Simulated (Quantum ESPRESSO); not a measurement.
# HfO2 (P4_2/nmc) in Quantum ESPRESSO: equation of state

Aim: energy against volume of HfO2 in PBE, for its equilibrium volume and stiffness.

Program: Quantum ESPRESSO 7.5. These are calculated values, not measurements. Logs are shortened: lines on timing, memory, paths and dates and some standing lists are left out, and cuts for length are marked.

### Step 1. The crystal as given

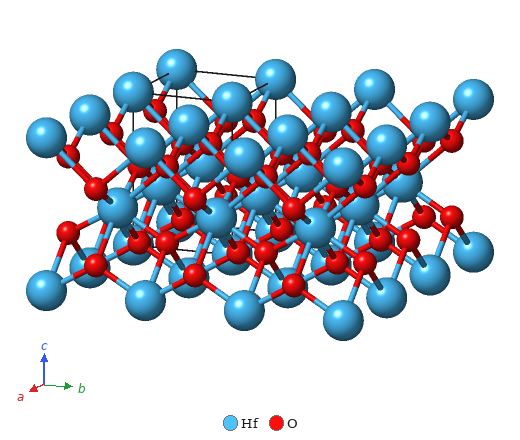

The structure, seen slightly off an axis (hafnium blue, oxygen red).

Measurements of this composition are mostly on another form, of space group No. 14.

### Step 2. Single point, PBE, 10.26 Å³/atom

Input file pw.in:

```
&CONTROL
  calculation = 'scf'
  prefix = 'pwscf'
  outdir = './tmp'
  pseudo_dir = './pseudo'
  tstress = .true.
  disk_io = 'nowf'
/
&SYSTEM
  ibrav = 0
  nat = 6
  ntyp = 2
  ecutwfc = 60
  ecutrho = 440
  nbnd = 33
  occupations = 'smearing'
  smearing = 'fd'
  degauss = 0.00367493
/
&ELECTRONS
  conv_thr = 1.2d-09
  electron_maxstep = 120
  mixing_beta = 0.5
/
ATOMIC_SPECIES
Hf   178.4900 Hf-sp.oncvpsp.upf
O     15.9990 O.pbe-n-kjpaw_psl.0.1.UPF
CELL_PARAMETERS angstrom
   3.4853863102    0.0000000000    0.0000000000
   0.0000000000    3.4853863102    0.0000000000
   0.0000000000    0.0000000000    5.0662833975
ATOMIC_POSITIONS crystal
Hf     0.0000000000    0.0000000000    0.0000000000
Hf     0.5000000000    0.5000000000    0.5000000000
O      0.0000000000    0.5000000000    0.1972078800
O      0.5000000000    0.0000000000    0.3027921200
O      0.5000000000    0.0000000000    0.8027921200
O      0.0000000000    0.5000000000    0.6972078800
K_POINTS automatic
8 8 5 0 0 0
```

Potentials or basis: SSSP 1.3 efficiency PBE.

Launch:

```console
$ OMP_NUM_THREADS=1 mpirun -n 2 pw.x -nk 2 -in pw.in > pw.out
```

pw.out:

```text
This program is part of the open-source Quantum ESPRESSO suite
     for quantum simulation of materials; please cite
         "P. Giannozzi et al., J. Phys.:Condens. Matter 21 395502 (2009);
         "P. Giannozzi et al., J. Phys.:Condens. Matter 29 465901 (2017);
         "P. Giannozzi et al., J. Chem. Phys. 152 154105 (2020);
     in publications or presentations arising from this work. More details at

     file O.pbe-n-kjpaw_psl.0.1.UPF: wavefunction(s)  2P renormalized
     Message from routine setup:
     using ibrav=0 with symmetry is DISCOURAGED, use correct ibrav instead
[... 6 lines left out ...]
     --------------------
     sticks:   dense  smooth     PW     G-vecs:    dense   smooth      PW
     Sum        1513     829    241                64759    26107    4249

     Using Slab Decomposition

     bravais-lattice index     =            0
     lattice parameter (alat)  =       6.5864  a.u.
     unit-cell volume          =     415.3249 (a.u.)^3
     number of atoms/cell      =            6
     number of atomic types    =            2
     number of electrons       =        48.00
     number of Kohn-Sham states=           33
     kinetic-energy cutoff     =      60.0000  Ry
     charge density cutoff     =     440.0000  Ry
     scf convergence threshold =      1.2E-09
     mixing beta               =       0.5000
     number of iterations used =            8  plain     mixing
     Exchange-correlation= SLA  PW   PBX  PBC
                           (   1   4   3   4   0   0   0)

     celldm(1)=   6.586426  celldm(2)=   0.000000  celldm(3)=   0.000000
     celldm(4)=   0.000000  celldm(5)=   0.000000  celldm(6)=   0.000000

     crystal axes: (cart. coord. in units of alat)
               a(1) = (   1.000000   0.000000   0.000000 )
               a(2) = (   0.000000   1.000000   0.000000 )
               a(3) = (   0.000000   0.000000   1.453579 )

     reciprocal axes: (cart. coord. in units 2 pi/alat)
               b(1) = (  1.000000  0.000000  0.000000 )
               b(2) = (  0.000000  1.000000  0.000000 )
               b(3) = (  0.000000  0.000000  0.687957 )

     PseudoPot. # 1 for Hf read from file:
     Hf-sp.oncvpsp.upf
     Pseudo is Norm-conserving + core correction, Zval = 12.0
     Generated using ONCVPSP code by D. R. Hamann
     Using radial grid of 1656 points,  8 beta functions with:
                l(1) =   0
                l(2) =   0
                l(3) =   1
                l(4) =   1
                l(5) =   2
                l(6) =   2
                l(7) =   3
                l(8) =   3

     PseudoPot. # 2 for O  read from file:
     O.pbe-n-kjpaw_psl.0.1.UPF
     Pseudo is Projector augmented-wave + core cor, Zval =  6.0
     Generated using "atomic" code by A. Dal Corso  v.5.0.99 svn rev. 10869
     Shape of augmentation charge: BESSEL
     Using radial grid of 1095 points,  4 beta functions with:
                l(1) =   0
                l(2) =   0
                l(3) =   1
                l(4) =   1
     Q(r) pseudized with 0 coefficients

     atomic species   valence    mass     pseudopotential
     Hf               12.00   178.49000     Hf( 1.00)
     O                 6.00    15.99900     O ( 1.00)

     16 Sym. Ops., with inversion, found ( 8 have fractional translation)

   Cartesian axes

     site n.     atom                  positions (alat units)
         1        Hf     tau(   1) = (   0.0000000   0.0000000   0.0000000  )
         2        Hf     tau(   2) = (   0.5000000   0.5000000   0.7267894  )
         3        O      tau(   3) = (   0.0000000   0.5000000   0.2866572  )
         4        O      tau(   4) = (   0.5000000   0.0000000   0.4401322  )
         5        O      tau(   5) = (   0.5000000   0.0000000   1.1669215  )
         6        O      tau(   6) = (   0.0000000   0.5000000   1.0134465  )

     number of k points=    45  Fermi-Dirac smearing, width (Ry)=  0.0037
                       cart. coord. in units 2pi/alat
        k(    1) = (   0.0000000   0.0000000   0.0000000), wk =   0.0062500
        k(    2) = (   0.0000000   0.0000000   0.1375914), wk =   0.0125000
        k(    3) = (   0.0000000   0.0000000   0.2751829), wk =   0.0125000
        k(    4) = (   0.0000000   0.1250000   0.0000000), wk =   0.0250000
        k(    5) = (   0.0000000   0.1250000   0.1375914), wk =   0.0500000
        k(    6) = (   0.0000000   0.1250000   0.2751829), wk =   0.0500000
[... 37 lines left out ...]
        k(   44) = (  -0.5000000  -0.5000000   0.1375914), wk =   0.0125000
        k(   45) = (  -0.5000000  -0.5000000   0.2751829), wk =   0.0125000

     Dense  grid:    64759 G-vectors     FFT dimensions: (  48,  48,  64)

     Smooth grid:    26107 G-vectors     FFT dimensions: (  36,  36,  48)

     Initial potential from superposition of free atoms

     starting charge      47.9963, renormalised to      48.0000
     Starting wfcs are   36 randomized atomic wfcs
     Checking if some PAW data can be deallocated...

     Self-consistent Calculation

     iteration #  1     ecut=    60.00 Ry     beta= 0.50
     Davidson diagonalization with overlap
     ethr =  1.00E-02,  avg # of iterations =  2.4

     total energy              =    -392.49731701 Ry
     estimated scf accuracy    <       2.01759418 Ry

     iteration #  2     ecut=    60.00 Ry     beta= 0.50
     Davidson diagonalization with overlap
     ethr =  4.20E-03,  avg # of iterations =  3.3

     total energy              =    -393.13717112 Ry
     estimated scf accuracy    <       0.52342472 Ry

     iteration #  3     ecut=    60.00 Ry     beta= 0.50
     Davidson diagonalization with overlap
     ethr =  1.09E-03,  avg # of iterations =  2.1

     total energy              =    -393.23025957 Ry
     estimated scf accuracy    <       0.01558728 Ry

     iteration #  4     ecut=    60.00 Ry     beta= 0.50
     Davidson diagonalization with overlap
     ethr =  3.25E-05,  avg # of iterations =  5.1

     total energy              =    -393.23352157 Ry
     estimated scf accuracy    <       0.00519055 Ry

     iteration #  5     ecut=    60.00 Ry     beta= 0.50
     Davidson diagonalization with overlap
     ethr =  1.08E-05,  avg # of iterations =  2.6
[... 22 lines left out ...]
     total energy              =    -393.23421377 Ry
     estimated scf accuracy    <       0.00000038 Ry

     iteration #  9     ecut=    60.00 Ry     beta= 0.50
     Davidson diagonalization with overlap
     ethr =  2.12E-10,  avg # of iterations =  2.9

     total energy              =    -393.23421377 Ry
     estimated scf accuracy    <       0.00000004 Ry

     iteration # 10     ecut=    60.00 Ry     beta= 0.50
     Davidson diagonalization with overlap
     ethr =  9.25E-11,  avg # of iterations =  4.0

     total energy              =    -393.23421379 Ry
     estimated scf accuracy    <          8.1E-09 Ry

     iteration # 11     ecut=    60.00 Ry     beta= 0.50
     Davidson diagonalization with overlap
     ethr =  1.70E-11,  avg # of iterations =  2.1

     End of self-consistent calculation

          k = 0.0000 0.0000 0.0000 (  3275 PWs)   bands (ev):

   -47.2728 -47.2486 -16.4951 -16.0227 -16.0227 -15.9083 -15.8744 -15.8744
    -5.8073  -4.0672  -3.4702  -2.9193   6.9208   7.4730   7.6970   7.6970
     9.8750   9.8750  11.2557  11.2557  11.8407  12.4770  12.4876  12.4876
    17.5873  17.6049  18.9914  19.2204  19.6510  20.7882  22.3875  22.3875
    24.3586

          k = 0.0000 0.0000 0.1376 (  3296 PWs)   bands (ev):

   -47.2705 -47.2509 -16.4448 -16.0088 -16.0088 -15.9709 -15.8887 -15.8887
    -5.6108  -3.9686  -3.7439  -3.0316   7.2989   7.8190   7.8190   7.8882
     9.4541   9.4541  11.1841  11.5933  11.5933  11.8523  12.5166  12.5166
    17.7161  17.8436  18.9969  19.0280  20.1542  21.4308  22.4474  22.4474
    24.0213

          k = 0.0000 0.0000 0.2752 (  3256 PWs)   bands (ev):

   -47.2644 -47.2570 -16.3079 -16.1274 -15.9723 -15.9723 -15.9258 -15.9258
    -5.0810  -4.3794  -3.6981  -3.3378   8.1706   8.1706   8.3324   8.7822
     8.7822   8.9936   9.7669  10.4651  11.9781  11.9781  12.5634  12.5634
    18.0746  18.4193  18.5703  18.9079  21.1753  22.6291  22.6763  22.6763
    22.7408

          k = 0.0000 0.1250 0.0000 (  3258 PWs)   bands (ev):

   -47.2707 -47.2483 -16.4651 -16.0825 -16.0144 -15.9441 -15.9165 -15.8773
    -5.6349  -4.0068  -3.4937  -2.9940   6.8511   7.5483   7.8111   8.2193
     9.6269   9.8718  11.0978  11.1451  11.8516  12.1600  12.3747  12.5139
    17.8102  17.8956  18.9188  19.2119  20.0313  20.8847  22.0651  22.4015
    23.9080
[... 283 lines left out ...]
   -47.2460 -47.2460 -16.5027 -16.5027 -16.1234 -16.1234 -16.0472 -16.0472
    -3.8166  -3.8166  -3.3583  -3.3583   6.7761   6.7761   9.2344   9.2344
     9.5889   9.5889  11.3150  11.3150  11.9644  11.9644  12.0833  12.0833
    18.6198  18.6198  19.0535  19.0535  20.7514  20.7514  21.1216  21.1216
    22.3693

          k = 0.3750-0.5000 0.1376 (  3272 PWs)   bands (ev):

   -47.2460 -47.2460 -16.4718 -16.4718 -16.1666 -16.1666 -16.0385 -16.0385
    -3.7789  -3.7789  -3.3904  -3.3904   6.9915   6.9915   9.1488   9.1488
     9.5133   9.5133  11.2440  11.2440  11.6108  11.6108  12.2786  12.2786
    18.7218  18.7218  19.0825  19.0825  20.7211  20.7211  21.0868  21.0868
    22.4992

          k = 0.3750-0.5000 0.2752 (  3280 PWs)   bands (ev):

   -47.2460 -47.2460 -16.3945 -16.3945 -16.2561 -16.2561 -16.0319 -16.0319
    -3.6974  -3.6974  -3.4629  -3.4629   7.5833   7.5833   8.4320   8.4320
     9.8745   9.8745  10.8455  10.8455  11.3978  11.3978  12.3800  12.3800
    18.8845  18.8845  19.1164  19.1164  20.6840  20.6840  21.0473  21.0473
    22.6902

          k =-0.5000-0.5000 0.0000 (  3288 PWs)   bands (ev):

   -47.2449 -47.2449 -16.5398 -16.5398 -16.1276 -16.1276 -16.0453 -16.0453
    -3.8624  -3.8624  -3.2192  -3.2192   6.5090   6.5090   9.6020   9.6020
     9.6659   9.6659  11.4385  11.4385  11.7337  11.7337  12.0662  12.0662
    18.7136  18.7136  19.1718  19.1718  20.5518  20.5518  20.8504  20.8504
    22.4029

          k =-0.5000-0.5000 0.1376 (  3264 PWs)   bands (ev):

   -47.2449 -47.2449 -16.5023 -16.5023 -16.1690 -16.1690 -16.0462 -16.0462
    -3.7977  -3.7977  -3.2774  -3.2774   6.7443   6.7443   9.2292   9.2292
     9.8313   9.8313  11.2304  11.2304  11.4950  11.4950  12.3205  12.3205
    18.8126  18.8126  19.2130  19.2130  20.5599  20.5599  20.7990  20.7990
    22.4712

          k =-0.5000-0.5000 0.2752 (  3304 PWs)   bands (ev):

   -47.2449 -47.2449 -16.4024 -16.4024 -16.2752 -16.2752 -16.0477 -16.0477
    -3.6317  -3.6317  -3.4330  -3.4330   7.4036   7.4036   8.3389   8.3389
    10.2902  10.2902  10.9202  10.9202  11.1026  11.1026  12.5334  12.5334
    18.9624  18.9624  19.2867  19.2867  20.5999  20.5999  20.6896  20.6896
    22.5813

     the Fermi energy is    15.7796 ev

!    total energy              =    -393.23421379 Ry
     estimated scf accuracy    <          8.5E-11 Ry
     smearing contrib. (-TS)   =       0.00000000 Ry
     internal energy E=F+TS    =    -393.23421379 Ry

     The total energy is F=E-TS. E is the sum of the following terms:
     one-electron contribution =     -46.79532112 Ry
     hartree contribution      =      54.66834707 Ry
     xc contribution           =     -87.66737114 Ry
     ewald contribution        =    -275.40831606 Ry
     one-center paw contrib.   =     -38.03155255 Ry

     convergence has been achieved in  11 iterations

     Computing stress (Cartesian axis) and pressure

          total   stress  (Ry/bohr**3)                   (kbar)     P=      269.86
   0.00190370   0.00000000   0.00000000          280.04        0.00        0.00
   0.00000000   0.00190370   0.00000000            0.00      280.04        0.00
   0.00000000   0.00000000   0.00169605            0.00        0.00      249.50

=------------------------------------------------------------------------------=
   JOB DONE.
=------------------------------------------------------------------------------=
```

Wall time 27 s (2 MPI ranks of Intel Xeon 6975P-C (Granite Rapids), shared host); peak memory 0.32 GiB.

Results:

```
Free energy            : -5350.2240 eV
Pressure               : 27.0 GPa
Band gap on the k mesh : 4.99 eV, indirect (least direct gap 5.10 eV)
```

Caveat: spin-orbit coupling is left out, which moves the levels of the heavy elements; an odd mesh through Γ misses points on the zone boundary, where band edges often lie.

### Step 3. Single point, PBE, 10.48 Å³/atom

pw.in, as its differences from that of step 2:

```diff
@@ -28,5 +28,5 @@
 CELL_PARAMETERS angstrom
-   3.4853863102    0.0000000000    0.0000000000
-   0.0000000000    3.4853863102    0.0000000000
-   0.0000000000    0.0000000000    5.0662833975
+   3.5099320929    0.0000000000    0.0000000000
+   0.0000000000    3.5099320929    0.0000000000
+   0.0000000000    0.0000000000    5.1019626251
 ATOMIC_POSITIONS crystal
```

Potentials or basis: SSSP 1.3 efficiency PBE.

Launch:

```console
$ OMP_NUM_THREADS=1 mpirun -n 2 pw.x -nk 2 -in pw.in > pw.out
```

Wall time 27 s (2 MPI ranks of Intel Xeon 6975P-C (Granite Rapids), shared host); peak memory 0.32 GiB.

The run converged. Its results:

| Quantity | Value |
| --- | --- |
| Free energy | -5350.4190 eV |
| Pressure | 19.9 GPa |
| Band gap on the k mesh | 4.94 eV, indirect (least direct gap 5.02 eV) |

Caveat: spin-orbit coupling is left out, which moves the levels of the heavy elements; an odd mesh through Γ misses points on the zone boundary, where band edges often lie.

### Step 4. Single point, PBE, 10.69 Å³/atom

pw.in, as its differences from that of step 3:

```diff
@@ -28,5 +28,5 @@
 CELL_PARAMETERS angstrom
-   3.5099320929    0.0000000000    0.0000000000
-   0.0000000000    3.5099320929    0.0000000000
-   0.0000000000    0.0000000000    5.1019626251
+   3.5341392861    0.0000000000    0.0000000000
+   0.0000000000    3.5341392861    0.0000000000
+   0.0000000000    0.0000000000    5.1371496862
 ATOMIC_POSITIONS crystal
```

Launch:

```console
$ OMP_NUM_THREADS=1 mpirun -n 2 pw.x -nk 2 -in pw.in > pw.out
```

Run time: 28 s. Hardware: 2 MPI ranks of Intel Xeon 6975P-C (Granite Rapids), shared host; peak memory 0.32 GiB.

Results (log left out):

| Property | Result |
| --- | --- |
| Free energy | -5350.5591 eV |
| Pressure | 13.6 GPa |
| Band gap on the k mesh | 4.87 eV, indirect (least direct gap 4.94 eV) |

Caveat: spin-orbit coupling is left out, which moves the levels of the heavy elements; an odd mesh through Γ misses points on the zone boundary, where band edges often lie.

### Step 5. Single point, PBE, 10.91 Å³/atom

pw.in, as its differences from that of step 4:

```diff
@@ -28,5 +28,5 @@
 CELL_PARAMETERS angstrom
-   3.5341392861    0.0000000000    0.0000000000
-   0.0000000000    3.5341392861    0.0000000000
-   0.0000000000    0.0000000000    5.1371496862
+   3.5580193300    0.0000000000    0.0000000000
+   0.0000000000    3.5580193300    0.0000000000
+   0.0000000000    0.0000000000    5.1718612100
 ATOMIC_POSITIONS crystal
```

Launch:

```console
$ OMP_NUM_THREADS=1 mpirun -n 2 pw.x -nk 2 -in pw.in > pw.out
```

Wall time 30 s (2 MPI ranks of Intel Xeon 6975P-C (Granite Rapids), shared host); peak memory 0.34 GiB.

Results (log left out):

| Quantity | Value |
| --- | --- |
| Free energy | -5350.6499 eV |
| Pressure | 7.9 GPa |
| Band gap on the k mesh | 4.79 eV, indirect (least direct gap 4.86 eV) |

Caveat: spin-orbit coupling is left out, which moves the levels of the heavy elements; an odd mesh through Γ misses points on the zone boundary, where band edges often lie.

(Part 1 of 2 ends here.)
